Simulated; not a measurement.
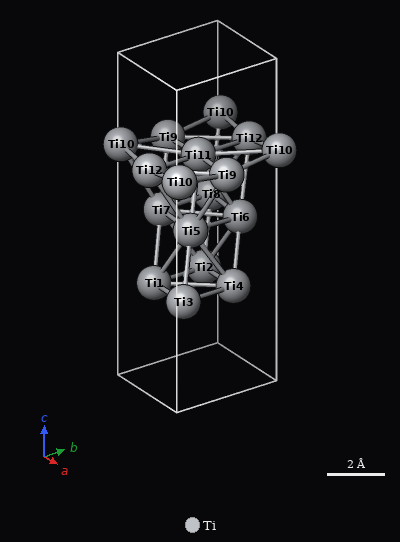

Figure 1. The input geometry (ball-and-stick view of the cell of the calculation, with the vacuum cut short, seen slightly off an axis; atoms are numbered from 1 in the order of the input).

# Run report: Ti, single-point calculation

Ti (slab, 12 atoms in the cell), computed with DFT PBE+D3(BJ), scalar-relativistic, plane waves, PAW, no spin polarisation.

The structure derives from an entry of the Crystallography Open Database. It belongs to a series of runs on one base structure; here: the slab at its places in the relaxed adsorbed structure. Figures and captions count atoms from 1; the log counts them from 0 in places.

Log
```
Engine: dft, aarch64-unknown-linux-gnu
Pseudopotentials: kind: paw
Pseudopotential: Ti, paw, valence charge 12, recommended cutoff 420 eV (normal), Ti.paw
Functional definition: PBE
  parameter kappa = 0.804
  parameter beta = 0.06672455060314922
  exchange = pbe_x(kappa = kappa, mu = beta*pi^2/3)
  correlation = pbe_c(beta = beta)
Crystal: 12 atoms, lattice volume = 720.408 Å³
Basis set: ecut = 420 eV, 14113 PW (Γ), exchange–correlation on 80×80×360 points (8 copies of the dense FFT grid, shifted against one another)
Bands: 87, of which v1, the nominal top of the filled ones, is band 72 counted from 1 (71 counted from 0)
Symmetry: 2 space group operations
Space group: Cm (ITA 8), of the structure as read, at distance tolerance 9.0e-5 Å
k-points: 7 of 16 (time reversal used)
Non-local potential: Ti, projectors of the file, l = 0: 3, l = 1: 2, l = 2: 3, l = 3: 1
PAW form: soft (Blöchl's): semilocal exchange-correlation on the pseudo side does not see the compensation charge
PAW one-centre angular grid: Ti, 590 points (default); XC on 64 Gauss nodes
Initial density: superposition of atomic densities (neutral atoms: chi_scale 0, normalization atom), corrected by the library's trained network
Initial wavefunctions: pseudopotential atomic-orbital guess
Functional: x = pbe(κ = 0.804, μ = 0.2195149727645171), c = pbe(β = 0.06672455060314922)
SCF iter   1: F=—  HF=-29993.455823 eV  |F-HF|=—  |Δ(HF+E_count)|=         —  Δρ=5.27e-3  dr2=9.08e-1  ethr=1.77e-3  p=0.010 e·Å  D=2.47e-3 V/Å  ΔV_dip=-0.06 eV  dr2_dipole=2.28e-1  V_vac-E_F(+/−)=4.16/4.22 eV  ⟨swp⟩=9.3  Hψ=2898  notcnv=0
efield: sawtooth ramp at fractional position 0.8887 (placed from the atoms, in the widest stretch of the axis that holds none; the zero of the levels goes with the place), width 0.0400; the density the first Hamiltonian is built on has a dipole p = 0.010 e·Å; the dipole correction subtracts the counter field D = 2.47e-3 V/Å, which shifts the + side's vacuum level by -0.06 eV against the − side's; the planar-averaged density in the ramp window peaks in size at 6.8e-6 e/Å³
preconditioner: auto → LDOS  [metal: Δε(μ)=0.029 eV  Ē_g=2.102 eV  σ=0.100 eV  W_gap=0.16  n_scr=94 (ndim 8)  ℏωp=9.6 eV  f_vac=0.642  D(μ)=22.59/eV (n_scr^D=162)  β→1.0]
SCF iter   2: F=—  HF=-29993.443777 eV  |F-HF|=—  |Δ(HF+E_count)|=   1.20e-2  Δρ=2.74e-3  dr2=6.16e-2  ethr=6.31e-4  p=-0.006 e·Å  D=-1.47e-3 V/Å  ΔV_dip=0.04 eV  dr2_dipole=3.88e-3  V_vac-E_F(+/−)=4.50/4.46 eV  ⟨swp⟩=2.0  Hψ=805  notcnv=0  defer=19
SCF iter   3: F=—  HF=-29993.437176 eV  |F-HF|=—  |Δ(HF+E_count)|=   6.60e-3  Δρ=7.72e-4  dr2=1.03e-2  ethr=4.27e-5  p=0.002 e·Å  D=5.69e-4 V/Å  ΔV_dip=-0.01 eV  dr2_dipole=7.65e-4  V_vac-E_F(+/−)=4.46/4.48 eV  ⟨swp⟩=2.0  Hψ=1016  notcnv=0  defer=19
SCF iter   4: F=—  HF=-29993.436822 eV  |F-HF|=—  |Δ(HF+E_count)|=   3.53e-4  Δρ=2.56e-4  dr2=9.65e-4  ethr=7.13e-6  p=0.002 e·Å  D=4.14e-4 V/Å  ΔV_dip=-0.01 eV  dr2_dipole=1.29e-7  V_vac-E_F(+/−)=4.50/4.51 eV  ⟨swp⟩=2.1  Hψ=740  notcnv=0  defer=19
SCF iter   5: F=—  HF=-29993.436915 eV  |F-HF|=—  |Δ(HF+E_count)|=   9.28e-5  Δρ=1.14e-4  dr2=1.53e-4  ethr=6.70e-7  p=0.002 e·Å  D=5.96e-4 V/Å  ΔV_dip=-0.02 eV  dr2_dipole=5.44e-7  V_vac-E_F(+/−)=4.51/4.52 eV  ⟨swp⟩=2.4  Hψ=782  notcnv=0  defer=19
SCF iter   6: F=—  HF=-29993.436945 eV  |F-HF|=—  |Δ(HF+E_count)|=   2.93e-5  Δρ=5.02e-5  dr2=3.24e-5  ethr=1.07e-7  p=0.003 e·Å  D=7.62e-4 V/Å  ΔV_dip=-0.02 eV  dr2_dipole=3.89e-7  V_vac-E_F(+/−)=4.51/4.53 eV  ⟨swp⟩=2.4  Hψ=936  notcnv=0  defer=19
SCF iter   7: F=—  HF=-29993.437138 eV  |F-HF|=—  |Δ(HF+E_count)|=   1.94e-4  Δρ=1.42e-5  dr2=4.05e-6  ethr=2.25e-8  p=0.003 e·Å  D=8.29e-4 V/Å  ΔV_dip=-0.02 eV  dr2_dipole=2.22e-7  V_vac-E_F(+/−)=4.51/4.54 eV  ⟨swp⟩=2.4  Hψ=847  notcnv=0  defer=7
SCF iter   8: F=—  HF=-29993.437140 eV  |F-HF|=—  |Δ(HF+E_count)|=   1.69e-6  Δρ=5.99e-6  dr2=5.39e-7  ethr=2.81e-9  p=0.003 e·Å  D=8.62e-4 V/Å  ΔV_dip=-0.02 eV  dr2_dipole=1.93e-8  V_vac-E_F(+/−)=4.52/4.54 eV  ⟨swp⟩=2.3  Hψ=760  notcnv=0  defer=7
SCF iter   9: F=-29993.437140 eV  HF=-29993.437140 eV  |F-HF|=1.09e-7  |Δ(HF+E_count)|=   2.67e-7  Δρ=1.99e-6  dr2=5.01e-8  ethr=6.94e-11  p=0.003 e·Å  D=8.72e-4 V/Å  ΔV_dip=-0.02 eV  dr2_dipole=1.99e-10  V_vac-E_F(+/−)=4.52/4.54 eV  ⟨swp⟩=15.9  Hψ=2702  notcnv=0
SCF 1 converged in 9 iterations: F = -29993.437140 eV  dr2 = 5.01e-8
  greatest PAW one-centre occupation: 0.999 electrons in one spin orbital (limit 2), on the Ti atom at site 4 (counted from 0), in its partial waves of l = 0
```

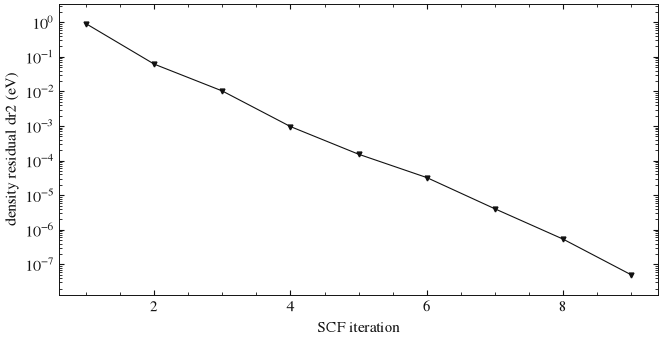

Figure 2. Convergence of the self-consistent field: density residual dr2 against the SCF iteration. The residual falls at every step.

```
SCF converged after 9 iterations
Free energy (F): -29993.437140 eV
Harris-Foulkes:  -29993.437140 eV  (|F-HF|=1.09e-7)
Internal energy: -29993.316095 eV  (E = F + TS)
E sigma→0 (E₀):  -29993.376618 eV
Entropy (-TS):   -0.121045 eV (-10.087 meV/atom)
Fermi energy:    0.751600 eV
Dipole field:    D = 0.000882 V/Å  (p = 0.003513 e·Å, saw-weighted, corrected)
Work function:   Φ+ = 4.5156 eV   Φ− = 4.5381 eV
Levels:          The Fermi level and band energies are counted from a zero that moves with the ramp; work functions are not
--- Per-component energies (eV) ---
  E_band       = -3689.930112
  E_kinetic    = 3272.961753
  E_local      = -163156.676444  (includes V_loc(G=0)·N_el)
  E_nonlocal   = 106.788963
  E_hartree    = 79801.039840
  E_xc         = -1164.234442
  E_vxc        = -1455.964732  (∫ρ·V_xc dr)
  E_paw        = -12576.144594  (= ΣΔE_a)
  E_vpaw       = -2059.150558  (= ΣTr[D̂ρ^β])
  E_aug_tail   = 0.001481  (compensation charges beyond the density's cutoff)
  E_efield     = 0.000002  (sawtooth field / dipole correction)
  E_vefield    = 0.018180  (∫n·V_field dr)
  E_ewald      = 63728.021479
  E_disp       = -5.074133  (pairwise vdW)
  E_smearing   = -0.121045  (= −TS)
  E_closure    = -0.000000  (closes the sum)
  Σ components = -29993.437140   (vs F -29993.437140, Δ=0.00e0)
--- Forces (eV/Å), atoms counted from 1 ---
  atom   1  Ti    -0.06368670    -0.03676953     0.21791267
  atom   2  Ti    -0.24884417    -0.14367025     0.08676313
  atom   3  Ti     0.08263778     0.23429652    -0.21266573
  atom   4  Ti     0.24422563    -0.04558185    -0.21266573
  atom   5  Ti    -0.09640704    -0.05566063     0.16721775
  atom   6  Ti     0.03448375     0.01990920     1.04657953
  atom   7  Ti     0.09129139    -0.04774130     0.17600802
  atom   8  Ti     0.00430052     0.10293131     0.17600802
  atom   9  Ti     0.00193798     0.00111889    -0.12139286
  atom  10  Ti    -0.10221938    -0.05901638    -0.28580174
  atom  11  Ti     0.05418354    -0.03348380    -0.51894769
  atom  12  Ti    -0.00190605     0.06366623    -0.51894769
  max |Σ_I F_I| component: 6.77e-5 eV/Å
--- Band table (eV; the first three rows and the last of 7) ---
  k-point 0: bands = ["-56.1255", "-55.9933", "-55.9661", "-55.9125", "-55.8933", "-55.8739", "-55.8602", "-55.8464", "-55.7449", "-55.6828", "-55.6424", "-55.6047", "-32.6079", "-32.5911", "-32.5779", "-32.5644", "-32.5382", "-32.5278", "-32.5136", "-32.4625", "-32.4258", "-32.4151", "-32.4039", "-32.2513", "-32.1950", "-32.1717", "-32.1442", "-32.1320", "-32.0968", "-32.0821", "-32.0773", "-32.0698", "-32.0560", "-32.0423", "-32.0371", "-31.9504", "-31.9324", "-31.9134", "-31.9132", "-31.8964", "-31.8888", "-31.8476", "-31.8072", "-31.8030", "-31.7979", "-31.7794", "-31.6677", "-31.6550", "-4.8653", "-3.5187", "-2.2920", "-1.7753", "-1.7399", "-1.7163", "-1.5711", "-1.5493", "-1.5453", "-1.1503", "-1.0963", "-1.0831", "-0.9052", "-0.8598", "-0.8416", "-0.1832", "-0.1556", "-0.1358", "0.5307", "0.6924", "0.9233", "0.9897", "1.0423", "1.1193", "1.3347", "1.3416", "1.3928", "1.4955", "1.5289", "1.5773", "1.6624", "1.7112", "1.7254", "1.7343", "1.7559", "1.7684", "1.8011", "1.9604", "1.9709"]
  k-point 1: bands = ["-56.1216", "-55.9776", "-55.9600", "-55.9201", "-55.9031", "-55.8741", "-55.8668", "-55.8484", "-55.7345", "-55.6896", "-55.6426", "-55.6085", "-32.5630", "-32.5432", "-32.5247", "-32.5132", "-32.4974", "-32.4765", "-32.4498", "-32.4387", "-32.3877", "-32.3824", "-32.3717", "-32.2578", "-32.2262", "-32.2022", "-32.1861", "-32.1354", "-32.1246", "-32.1219", "-32.0904", "-32.0757", "-32.0494", "-32.0389", "-32.0347", "-32.0150", "-32.0098", "-31.9518", "-31.9348", "-31.8952", "-31.8802", "-31.8490", "-31.8368", "-31.8241", "-31.7923", "-31.7720", "-31.7335", "-31.6823", "-4.4136", "-3.0881", "-2.0666", "-1.8805", "-1.6306", "-1.5444", "-1.5209", "-1.3330", "-1.3256", "-0.9096", "-0.7800", "-0.7494", "-0.6801", "-0.6291", "-0.6126", "-0.1105", "-0.0749", "-0.0484", "0.4141", "0.6260", "0.7367", "0.8299", "0.8600", "0.9239", "1.1008", "1.1261", "1.1570", "1.2252", "1.2956", "1.3388", "1.4226", "1.4639", "1.5123", "1.5995", "1.6555", "1.7695", "1.7822", "1.8203", "1.8504"]
  k-point 2: bands = ["-56.1177", "-55.9516", "-55.9405", "-55.9360", "-55.9309", "-55.8746", "-55.8708", "-55.8502", "-55.7125", "-55.7080", "-55.6429", "-55.6121", "-32.5157", "-32.5031", "-32.4609", "-32.4560", "-32.4096", "-32.4041", "-32.3884", "-32.3613", "-32.3428", "-32.3345", "-32.2874", "-32.2670", "-32.2633", "-32.2420", "-32.2279", "-32.2208", "-32.1886", "-32.1817", "-32.1721", "-32.1445", "-32.0824", "-32.0368", "-32.0029", "-31.9943", "-31.9850", "-31.9740", "-31.9645", "-31.9437", "-31.8937", "-31.8915", "-31.8564", "-31.8529", "-31.8064", "-31.7879", "-31.7398", "-31.7168", "-3.2525", "-3.2458", "-2.1017", "-2.0902", "-1.2697", "-1.2544", "-1.0407", "-1.0209", "-1.0060", "-0.9849", "-0.3153", "-0.2874", "-0.2728", "-0.2439", "-0.1428", "-0.0792", "0.1712", "0.2163", "0.2482", "0.2693", "0.3102", "0.3322", "0.4716", "0.5191", "0.6321", "0.6759", "0.7362", "0.7853", "0.8205", "0.8871", "0.9272", "1.1792", "1.2856", "1.4278", "1.4407", "1.5765", "1.6391", "1.7460", "2.0447"]
  k-point 6: bands = ["-56.1166", "-55.9669", "-55.9481", "-55.9197", "-55.9125", "-55.8922", "-55.8603", "-55.8564", "-55.7249", "-55.6828", "-55.6603", "-55.6069", "-32.5122", "-32.4842", "-32.4695", "-32.4329", "-32.4328", "-32.4074", "-32.3941", "-32.3563", "-32.3398", "-32.3354", "-32.2952", "-32.2623", "-32.2560", "-32.2553", "-32.2489", "-32.2134", "-32.2074", "-32.1876", "-32.1655", "-32.1240", "-32.0663", "-32.0527", "-32.0024", "-31.9931", "-31.9815", "-31.9678", "-31.9598", "-31.9313", "-31.9008", "-31.8792", "-31.8674", "-31.8590", "-31.8186", "-31.7824", "-31.7695", "-31.6889", "-3.2627", "-3.2362", "-2.1035", "-2.0889", "-1.2653", "-1.2613", "-1.0600", "-1.0264", "-0.9901", "-0.9901", "-0.3319", "-0.3018", "-0.2447", "-0.1865", "-0.1669", "-0.0726", "0.1517", "0.2247", "0.2550", "0.2735", "0.2857", "0.3541", "0.4683", "0.5918", "0.6144", "0.6237", "0.7343", "0.7760", "0.8407", "0.8886", "1.0060", "1.1755", "1.2754", "1.4391", "1.4411", "1.5280", "1.6099", "1.7587", "2.0033"]
```

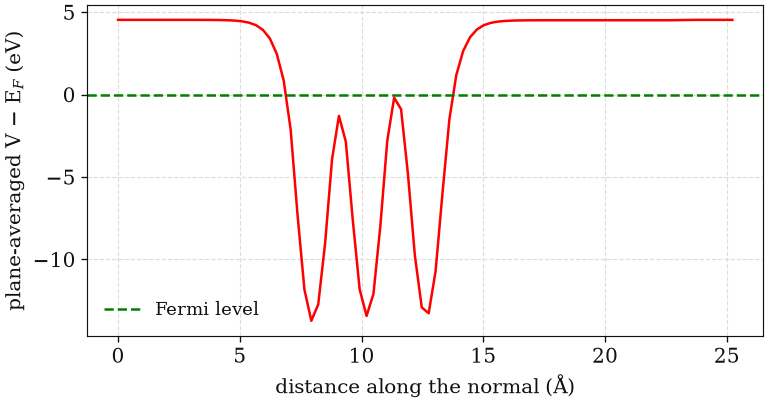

Figure 3. Plane average of the electrostatic potential energy of an electron across the cell, from the Fermi level. The vacuum level lies 4.52 eV above the Fermi level on the upper side and 4.54 eV on the lower.

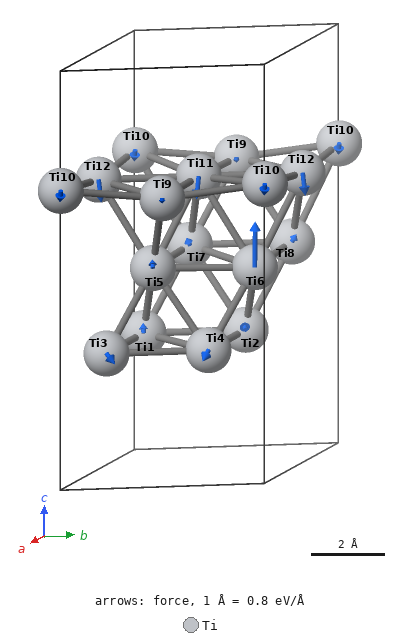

Figure 4. Forces on the atoms as blue arrows (ball-and-stick view of the cell of the calculation, with the vacuum cut short, seen slightly off an axis; atoms are numbered from 1 in the order of the input). The largest act on Ti6 (1.05 eV/Å); Ti11, Ti12 (0.52 eV/Å); Ti3, Ti4 (0.33 eV/Å). The geometry is not a stationary point of this energy.

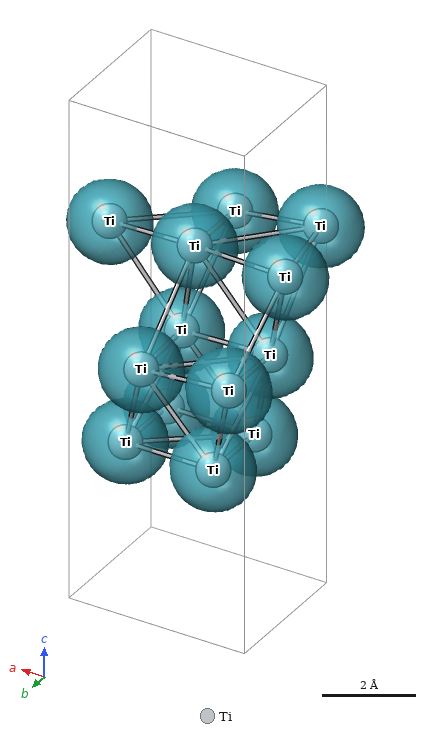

Figure 5. Isosurface of the valence pseudo-density at 0.5 e/Å³ (cyan), seen at an oblique angle. Sticks mark near contacts. At this value the density breaks into separate islands; it holds about 75 % of the electrons treated as valence (semicore included). It is pinched off along the Ti–Ti (2.68 Å), Ti–Ti (2.74 Å), Ti–Ti (2.79 Å) and Ti–Ti (2.85 Å) contacts. On the grid the lowest density along these lines, outside the cores, is 0.25 e/Å³ (Ti–Ti, 2.68 Å), 0.24 e/Å³ (Ti–Ti, 2.74 Å), 0.22 e/Å³ (Ti–Ti, 2.79 Å) and 0.21 e/Å³ (Ti–Ti, 2.85 Å). In a PAW calculation such maps are meaningful between the atoms, not at the nuclei.

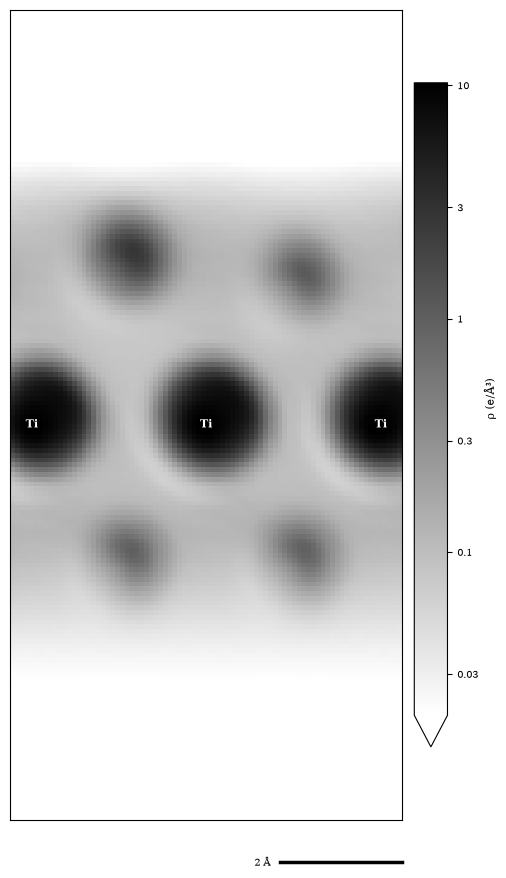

Figure 6. Valence electron density on the (100) plane of the calculation cell, a cut from vacuum to vacuum. The section cuts through Ti sites. Ti–Ti (2.85 Å): ρ at the midpoint is about 0.19 e/Å³. The density dies away to nearly zero in the vacuum.

The run was set up as follows.

Input
```yaml
crystal:
  lattice:
    - [5.7102790045, 0.0, 0.0]
    - [-2.8551395022, 4.9452466806, 0.0]
    - [0.0, 0.0, 25.5113232833]
  atoms:
    - { symbol: Ti, position: [0.3333333333, 0.1666666666, 0.3135862422] }
    - { symbol: Ti, position: [0.3333333333, 0.6666666666, 0.3135862422] }
    - { symbol: Ti, position: [0.8333333333, 0.1666666667, 0.3135862422] }
    - { symbol: Ti, position: [0.8333333333, 0.6666666667, 0.3135862422] }
    - { symbol: Ti, position: [0.6684392111, 0.3342196056, 0.3996923602] }
    - { symbol: Ti, position: [0.6656807223, 0.8328403612, 0.3967494695] }
    - { symbol: Ti, position: [0.1663969676, 0.3328488959, 0.4026263328] }
    - { symbol: Ti, position: [0.1663969676, 0.8335480717, 0.4026263328] }
    - { symbol: Ti, position: [0.0017608032, 0.5008804016, 0.4907767175] }
    - { symbol: Ti, position: [0.0263365895, 0.0131682947, 0.5037605121] }
    - { symbol: Ti, position: [0.5157103498, 0.5030776815, 0.4931087764] }
    - { symbol: Ti, position: [0.5157103498, 0.0126326683, 0.4931087764] }
basis:
  ecutwfc: 420
kpoints:
  mp_grid: { grid: [4, 4, 1] }
hamiltonian:
  xc: pbe
  dispersion: d3bj
scf:
  occupations: { method: gaussian, width: 0.1 }
output:
  forces: true
  eigenvalues: true
  write_density: true
  volumetric_format: npy
efield:
  axis: 3
  dipole_correction: true
  ramp_width: 0.04
```

Launch command:
```bash
dft run input.yaml --threads 4 --pin off --max-ram 10240MiB --backend cpu --events-out ev --progress --plain --runs-dir out
```

Key numbers

```json
{"quantity": "outcome", "value": "converged"}
{"quantity": "electrons treated", "value": "144"}
{"quantity": "free energy", "value": "−29993.4371 eV"}
{"quantity": "work function, top face", "value": "4.52 eV"}
{"quantity": "work function, bottom face", "value": "4.54 eV"}
{"quantity": "Fermi energy", "value": "0.752 eV"}
{"quantity": "gap on the k-point mesh", "value": "none (metallic)"}
{"quantity": "work function (upper face)", "value": "4.52 eV"}
{"quantity": "largest force (length of the vector)", "value": "1.047 eV/Å"}
{"quantity": "hardware", "value": "4 threads of Arm Neoverse N1, 24 GiB of memory available, shared host"}
{"quantity": "wall time", "value": "18 s (CPU time 68 s)"}
{"quantity": "peak memory", "value": "1.4 GiB"}
```
